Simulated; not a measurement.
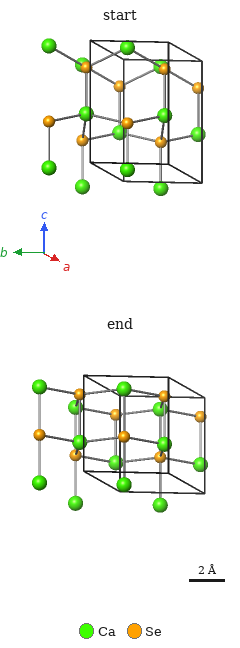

The structure of crystalline CaSe (a generated structure, set up in P6_3mc) before (top) and after (bottom) a relaxation, at one scale.

A ball-and-stick model of the cell of the calculation, repeated 2 × 2 × 1 with one cell outlined, seen from a free direction.

Case: Mg → Ca on all its sites, cell and atoms relaxed.

All numbers below come from an electronic-structure code, DFT PBEsol, scalar-relativistic, plane waves, PAW. (plane-wave cutoff 420 eV; k-point mesh 6 × 6 × 4; occupations gaussian; smearing width 0.02 eV; no spin polarisation; cell and atoms relaxed; force threshold 0.01 eV/Å; at most 60 steps)

Q: Summarise the run.

A: After 6 accepted moves (8 points after the start) the energy has fallen by 149 meV per atom. The largest force component goes from 0.053 to 0.0066 eV/Å. Pressure: 0.47 GPa at the start and 0.04 GPa at the end. The line search rejected the trial step at point 6 of the run, counted from 0. The SCF was repeated once at an unchanged geometry on a basis and grid sized afresh for the cell, which shifted the energy by less than 0.05 meV per atom at most. The largest moves relative to the cell, 0.35 Å, are those of Ca and Se atoms. By element the largest moves are Se 0.35 Å, Ca 0.35 Å. Cell: a = b 4.596 → 4.960 Å (+7.9 %), c 7.387 → 5.807 Å (−21.4 %). Volume −8.4 %. Near-neighbour distances that change, for instance: Ca–Se 4.582 → 2.905 Å, Ca–Se 2.806 → 2.901 Å, Ca–Se 2.798 → 2.864 Å. New near contacts form: Ca–Se (4.58 → 2.91 Å). Among the angles between lasting bonds that change: Ca–Se–Ca 108.5° → 90.0°, Se–Ca–Se 108.5° → 90.0°, Ca–Se–Ca 110.4° → 120.0°. The space group (tolerance 0.01 Å) goes from P6_3mc (No. 186) to P6_3/mmc (No. 194).

Timing: the PBEsol cell relaxation behind this (4 atoms in its input) needed 97 s on one thread of Arm Neoverse V2, with a peak memory of 0.44 GiB. Command: `dft run input.yaml --threads 1 --pin off --max-ram 2560MiB --backend cpu --events-out ev --progress --plain --runs-dir out`. The host was shared, so the time is rough. The program was a development build.
